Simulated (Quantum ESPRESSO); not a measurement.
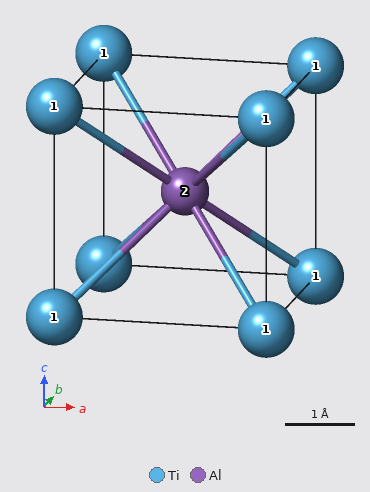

The structure as given in the input (ball-and-stick view of the cell of the calculation, seen slightly off an axis; atoms are numbered from 1 in the order of the input).

# Electronic-structure run, with input and output: TiAl (part 1 of 2)

The run: band-structure run of TiAl (Pm-3m, 2 atoms in the cell). Method and program: Kohn-Sham DFT of a periodic cell, PBE with D3(BJ), PseudoDojo 0.4 SR PBE stringent, no spin polarisation (Quantum ESPRESSO 7.5).

The structure derives from a Materials Project entry.

Input
```
&CONTROL
  calculation = 'scf'
  prefix = 'pwscf'
  outdir = './tmp'
  pseudo_dir = './pseudo'
  tprnfor = .true.
  tstress = .true.
  disk_io = 'low'
/
&SYSTEM
  ibrav = 0
  nat = 2
  ntyp = 2
  ecutwfc = 84
  nbnd = 13
  occupations = 'smearing'
  smearing = 'fd'
  degauss = 0.00734986
  vdw_corr = 'grimme-d3'
  dftd3_version = 4
/
&ELECTRONS
  conv_thr = 4d-10
  electron_maxstep = 120
  mixing_beta = 0.5
/
ATOMIC_SPECIES
Ti    47.8670 Ti.upf
Al    26.9815 Al.upf
CELL_PARAMETERS angstrom
   3.1790640000    0.0000000000    0.0000000000
   0.0000000000    3.1790640000    0.0000000000
   0.0000000000    0.0000000000    3.1790640000
ATOMIC_POSITIONS crystal
Ti     0.0000000000    0.0000000000    0.0000000000
Al     0.5000000000    0.5000000000    0.5000000000
K_POINTS automatic
8 8 8 0 0 0
```

File bands.in
```
&CONTROL
  calculation = 'bands'
  prefix = 'pwscf'
  outdir = './tmp'
  pseudo_dir = './pseudo'
  disk_io = 'low'
  verbosity = 'high'
/
&SYSTEM
  ibrav = 0
  nat = 2
  ntyp = 2
  ecutwfc = 84
  nbnd = 13
  occupations = 'smearing'
  smearing = 'fd'
  degauss = 0.00734986
  vdw_corr = 'grimme-d3'
  dftd3_version = 4
/
&ELECTRONS
  conv_thr = 1d-08
  electron_maxstep = 120
  mixing_beta = 0.5
  diago_full_acc = .true.
/
ATOMIC_SPECIES
Ti    47.8670 Ti.upf
Al    26.9815 Al.upf
CELL_PARAMETERS angstrom
   3.1790640000    0.0000000000    0.0000000000
   0.0000000000    3.1790640000    0.0000000000
   0.0000000000    0.0000000000    3.1790640000
ATOMIC_POSITIONS crystal
Ti     0.0000000000    0.0000000000    0.0000000000
Al     0.5000000000    0.5000000000    0.5000000000
K_POINTS crystal
60
 0.0000000000  0.0000000000  0.0000000000 1
 0.0000000000  0.0714285714  0.0000000000 1
 0.0000000000  0.1428571429  0.0000000000 1
 0.0000000000  0.2142857143  0.0000000000 1
 0.0000000000  0.2857142857  0.0000000000 1
 0.0000000000  0.3571428571  0.0000000000 1
 0.0000000000  0.4285714286  0.0000000000 1
 0.0000000000  0.5000000000  0.0000000000 1
 0.0714285714  0.5000000000  0.0000000000 1
 0.1428571429  0.5000000000  0.0000000000 1
 0.2142857143  0.5000000000  0.0000000000 1
 0.2857142857  0.5000000000  0.0000000000 1
 0.3571428571  0.5000000000  0.0000000000 1
 0.4285714286  0.5000000000  0.0000000000 1
 0.5000000000  0.5000000000  0.0000000000 1
 0.4545454545  0.4545454545  0.0000000000 1
 0.4090909091  0.4090909091  0.0000000000 1
 0.3636363636  0.3636363636  0.0000000000 1
 0.3181818182  0.3181818182  0.0000000000 1
 0.2727272727  0.2727272727  0.0000000000 1
 0.2272727273  0.2272727273  0.0000000000 1
 0.1818181818  0.1818181818  0.0000000000 1
 0.1363636364  0.1363636364  0.0000000000 1
 0.0909090909  0.0909090909  0.0000000000 1
 0.0454545455  0.0454545455  0.0000000000 1
 0.0000000000  0.0000000000  0.0000000000 1
 0.0357142857  0.0357142857  0.0357142857 1
 0.0714285714  0.0714285714  0.0714285714 1
 0.1071428571  0.1071428571  0.1071428571 1
 0.1428571429  0.1428571429  0.1428571429 1
 0.1785714286  0.1785714286  0.1785714286 1
 0.2142857143  0.2142857143  0.2142857143 1
 0.2500000000  0.2500000000  0.2500000000 1
 0.2857142857  0.2857142857  0.2857142857 1
 0.3214285714  0.3214285714  0.3214285714 1
 0.3571428571  0.3571428571  0.3571428571 1
 0.3928571429  0.3928571429  0.3928571429 1
 0.4285714286  0.4285714286  0.4285714286 1
 0.4642857143  0.4642857143  0.4642857143 1
 0.5000000000  0.5000000000  0.5000000000 1
 0.4545454545  0.5000000000  0.4545454545 1
 0.4090909091  0.5000000000  0.4090909091 1
 0.3636363636  0.5000000000  0.3636363636 1
 0.3181818182  0.5000000000  0.3181818182 1
 0.2727272727  0.5000000000  0.2727272727 1
 0.2272727273  0.5000000000  0.2272727273 1
 0.1818181818  0.5000000000  0.1818181818 1
 0.1363636364  0.5000000000  0.1363636364 1
 0.0909090909  0.5000000000  0.0909090909 1
 0.0454545455  0.5000000000  0.0454545455 1
 0.0000000000  0.5000000000  0.0000000000 1
 0.5000000000  0.5000000000  0.0000000000 1
 0.5000000000  0.5000000000  0.0625000000 1
 0.5000000000  0.5000000000  0.1250000000 1
 0.5000000000  0.5000000000  0.1875000000 1
 0.5000000000  0.5000000000  0.2500000000 1
 0.5000000000  0.5000000000  0.3125000000 1
 0.5000000000  0.5000000000  0.3750000000 1
 0.5000000000  0.5000000000  0.4375000000 1
 0.5000000000  0.5000000000  0.5000000000 1
```

Run on 1 thread of Arm Neoverse V2, 24 GiB of memory available, shared host.

Command:
```bash
OMP_NUM_THREADS=1 pw.x -in pw.in > pw.out
OMP_NUM_THREADS=1 pw.x -in bands.in > bands.out
```

Log
```
This program is part of the open-source Quantum ESPRESSO suite
     for quantum simulation of materials; please cite
         "P. Giannozzi et al., J. Phys.:Condens. Matter 21 395502 (2009);
         "P. Giannozzi et al., J. Phys.:Condens. Matter 29 465901 (2017);
         "P. Giannozzi et al., J. Chem. Phys. 152 154105 (2020);
          URL
     in publications or presentations arising from this work. More details at

     Message from routine setup:
     using ibrav=0 with symmetry is DISCOURAGED, use correct ibrav instead

     G-vector sticks info
     --------------------
     sticks:   dense  smooth     PW     G-vecs:    dense   smooth      PW
     Sum         973     973    293                22647    22647    3743

     Using Slab Decomposition

     bravais-lattice index     =            0
     lattice parameter (alat)  =       6.0076  a.u.
     unit-cell volume          =     216.8175 (a.u.)^3
     number of atoms/cell      =            2
     number of atomic types    =            2
     number of electrons       =        15.00
     number of Kohn-Sham states=           13
     kinetic-energy cutoff     =      84.0000  Ry
     charge density cutoff     =     336.0000  Ry
     scf convergence threshold =      4.0E-10
     mixing beta               =       0.5000
     number of iterations used =            8  plain     mixing
     Exchange-correlation= PBE
                           (   1   4   3   4   0   0   0)

     celldm(1)=   6.007560  celldm(2)=   0.000000  celldm(3)=   0.000000
     celldm(4)=   0.000000  celldm(5)=   0.000000  celldm(6)=   0.000000

     crystal axes: (cart. coord. in units of alat)
               a(1) = (   1.000000   0.000000   0.000000 )
               a(2) = (   0.000000   1.000000   0.000000 )
               a(3) = (   0.000000   0.000000   1.000000 )

     reciprocal axes: (cart. coord. in units 2 pi/alat)
               b(1) = (  1.000000  0.000000  0.000000 )
               b(2) = (  0.000000  1.000000  0.000000 )
               b(3) = (  0.000000  0.000000  1.000000 )

     PseudoPot. # 1 for Ti read from file:
     Ti.upf
     Pseudo is Norm-conserving + core correction, Zval = 12.0
     Generated using ONCVPSP code by D. R. Hamann
     Using radial grid of 1586 points,  6 beta functions with:
                l(1) =   0
                l(2) =   0
                l(3) =   1
                l(4) =   1
                l(5) =   2
                l(6) =   2

     PseudoPot. # 2 for Al read from file:
     Al.upf
     Pseudo is Norm-conserving + core correction, Zval =  3.0
     Generated using ONCVPSP code by D. R. Hamann
     Using radial grid of 1876 points,  6 beta functions with:
                l(1) =   0
                l(2) =   0
                l(3) =   1
                l(4) =   1
                l(5) =   2
                l(6) =   2

     atomic species   valence    mass     pseudopotential
     Ti               12.00    47.86700     Ti( 1.00)
     Al                3.00    26.98150     Al( 1.00)

     48 Sym. Ops., with inversion, found

   Cartesian axes

     site n.     atom                  positions (alat units)
         1        Ti     tau(   1) = (   0.0000000   0.0000000   0.0000000  )
         2        Al     tau(   2) = (   0.5000000   0.5000000   0.5000000  )

     --------------------------------------------
     DFT-D3 Dispersion Correction (3-body terms):
     --------------------------------------------
       Reference C6 values for interpolation:

         atom   Coordination number   C6
         Al         0.000          1081.08
         Al         0.965           875.51
         Al         1.931           513.50
         Al         2.915           307.19
         Ti         0.000          2723.84
         Ti         1.830           604.00
         Ti         3.868           643.18

       Values used:

         atom   Coordination number  R0_AB[au]  C6      C8
         Ti        10.977            3.557    643.18  76289.64
         Al         9.147            3.789    307.19  29441.29

         Molecular C6 ( Ry / a.u.^6 ) =      1837.45

     number of k points=    35  Fermi-Dirac smearing, width (Ry)=  0.0073
                       cart. coord. in units 2pi/alat
        k(    1) = (   0.0000000   0.0000000   0.0000000), wk =   0.0039062
        k(    2) = (   0.0000000   0.0000000   0.1250000), wk =   0.0234375
        k(    3) = (   0.0000000   0.0000000   0.2500000), wk =   0.0234375
        k(    4) = (   0.0000000   0.0000000   0.3750000), wk =   0.0234375
        k(    5) = (   0.0000000   0.0000000  -0.5000000), wk =   0.0117188
        k(    6) = (   0.0000000   0.1250000   0.1250000), wk =   0.0468750
        k(    7) = (   0.0000000   0.1250000   0.2500000), wk =   0.0937500
        k(    8) = (   0.0000000   0.1250000   0.3750000), wk =   0.0937500
        k(    9) = (   0.0000000   0.1250000  -0.5000000), wk =   0.0468750
        k(   10) = (   0.0000000   0.2500000   0.2500000), wk =   0.0468750
        k(   11) = (   0.0000000   0.2500000   0.3750000), wk =   0.0937500
        k(   12) = (   0.0000000   0.2500000  -0.5000000), wk =   0.0468750
        k(   13) = (   0.0000000   0.3750000   0.3750000), wk =   0.0468750
        k(   14) = (   0.0000000   0.3750000  -0.5000000), wk =   0.0468750
        k(   15) = (   0.0000000  -0.5000000  -0.5000000), wk =   0.0117188
        k(   16) = (   0.1250000   0.1250000   0.1250000), wk =   0.0312500
        k(   17) = (   0.1250000   0.1250000   0.2500000), wk =   0.0937500
        k(   18) = (   0.1250000   0.1250000   0.3750000), wk =   0.0937500
        k(   19) = (   0.1250000   0.1250000  -0.5000000), wk =   0.0468750
        k(   20) = (   0.1250000   0.2500000   0.2500000), wk =   0.0937500
        k(   21) = (   0.1250000   0.2500000   0.3750000), wk =   0.1875000
        k(   22) = (   0.1250000   0.2500000  -0.5000000), wk =   0.0937500
        k(   23) = (   0.1250000   0.3750000   0.3750000), wk =   0.0937500
        k(   24) = (   0.1250000   0.3750000  -0.5000000), wk =   0.0937500
        k(   25) = (   0.1250000  -0.5000000  -0.5000000), wk =   0.0234375
        k(   26) = (   0.2500000   0.2500000   0.2500000), wk =   0.0312500
        k(   27) = (   0.2500000   0.2500000   0.3750000), wk =   0.0937500
        k(   28) = (   0.2500000   0.2500000  -0.5000000), wk =   0.0468750
        k(   29) = (   0.2500000   0.3750000   0.3750000), wk =   0.0937500
        k(   30) = (   0.2500000   0.3750000  -0.5000000), wk =   0.0937500
        k(   31) = (   0.2500000  -0.5000000  -0.5000000), wk =   0.0234375
        k(   32) = (   0.3750000   0.3750000   0.3750000), wk =   0.0312500
        k(   33) = (   0.3750000   0.3750000  -0.5000000), wk =   0.0468750
        k(   34) = (   0.3750000  -0.5000000  -0.5000000), wk =   0.0234375
        k(   35) = (  -0.5000000  -0.5000000  -0.5000000), wk =   0.0039062

     Dense  grid:    22647 G-vectors     FFT dimensions: (  36,  36,  36)

     Initial potential from superposition of free atoms

     starting charge      14.9960, renormalised to      15.0000
     Starting wfcs are   14 randomized atomic wfcs

     Self-consistent Calculation

     iteration #  1     ecut=    84.00 Ry     beta= 0.50
     Davidson diagonalization with overlap
     ethr =  1.00E-02,  avg # of iterations =  3.1

     Threshold (ethr) on eigenvalues was too large:
     Diagonalizing with lowered threshold

     Davidson diagonalization with overlap
     ethr =  1.79E-04,  avg # of iterations =  3.9

     total energy              =    -123.44664922 Ry
     estimated scf accuracy    <       0.03442874 Ry

     iteration #  2     ecut=    84.00 Ry     beta= 0.50
     Davidson diagonalization with overlap
     ethr =  2.30E-04,  avg # of iterations =  2.1

     total energy              =    -123.45063053 Ry
     estimated scf accuracy    <       0.01280458 Ry

     iteration #  3     ecut=    84.00 Ry     beta= 0.50
     Davidson diagonalization with overlap
     ethr =  8.54E-05,  avg # of iterations =  2.1

     total energy              =    -123.45280093 Ry
     estimated scf accuracy    <       0.00154879 Ry

     iteration #  4     ecut=    84.00 Ry     beta= 0.50
     Davidson diagonalization with overlap
     ethr =  1.03E-05,  avg # of iterations =  2.0
```

Cost: the PBE+D3(BJ) band structure behind this (2 atoms in its input) took 30 s of wall time on one thread of Arm Neoverse V2. The machine was shared, so the time is rough.
